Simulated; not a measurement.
Input

```
crystal:
  lattice:
    - [0.1360959164, 2.2782142223, 2.2782142223]
    - [2.2782142223, 0.1360959164, 2.2782142223]
    - [2.2782142223, 2.2782142223, 0.1360959164]
  atoms:
    - { symbol: Ta, position: [0.5, 0.5, 0.5] }
    - { symbol: "N", position: [0.0, 0.0, 0.0] }
basis:
  ecutwfc: 520.0
kpoints:
  mp_grid: { grid: [20, 20, 20] }
hamiltonian:
  xc: pbe
  pseudopotentials: { kind: paw, paw: { folder: soft_1 } }
scf:
  occupations: { method: gaussian, width: 0.15 }
output:
  forces: true
  stress: true
  eigenvalues: true
  write_density: true
  write_potential: true
  elf: true
  volumetric_format: npy
```

Run with:

```sh
dft run input.yaml --threads 1 --pin off --max-ram 2048MiB --backend cpu --events-out ev --progress --plain --runs-dir out
```

Below, planes, directions and counts refer to the conventional cell (a = 3.03 Å, b = 3.03 Å, c = 8.13 Å, α = 90.00°, β = 90.00°, γ = 120.00°).

Space group R-3m; PAW files of the earlier set (soft_1).

These are results of DFT PBE, scalar-relativistic, plane waves, PAW, not measurements.

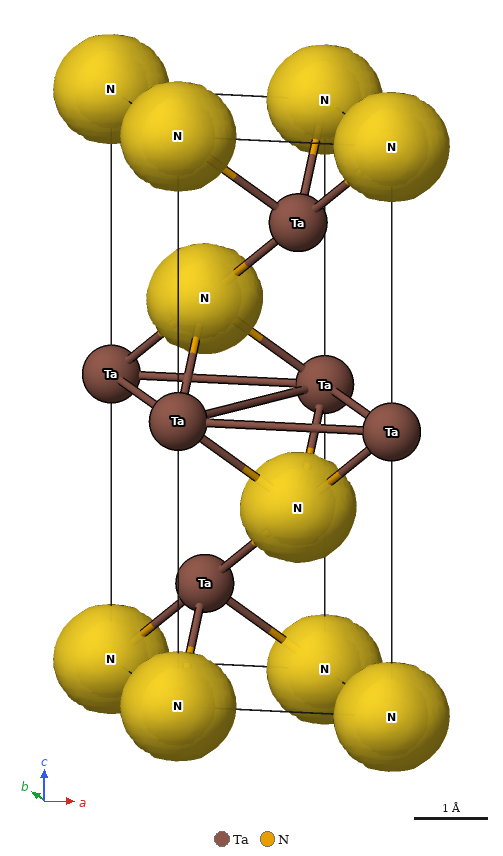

TaN. Isosurface of the ELF at 0.75 (yellow), seen slightly off an axis. Only the valence region is drawn (cores and ρ < 0.01 e/Å³ removed). Sticks mark near contacts.

Core electrons are frozen (PAW), and the valence fields are smoothed inside the atomic spheres.

Describe the localisation domains.

Answer. At this value the surface marks out three regions wrapped around N (the valence shell of each), counted in one cell of 6 atoms. Regions shared between cells count once. Profiles from the grid: Ta–N (2.21 Å): the ELF peaks at about 0.80 in the valence shell of N, 0.7 Å from its nucleus, and is about 0.15 at the midpoint: no shared electron pair shows on this line. Ta–Ta (3.03 Å): the ELF is about 0.25 at the midpoint; no localised pair shows between them.

Metal or insulator at this level of theory?

Answer. It has no gap at the Fermi level in this calculation; for some compounds with open d or f shells that is a failure of the functional, or of the magnetic order tried, and not a property.

The PBE single point behind this (2 atoms in its input) took 50 s of wall time on one thread of Arm Neoverse N1, with a peak memory of 0.56 GiB. The host was shared with other jobs. The program was a development build.
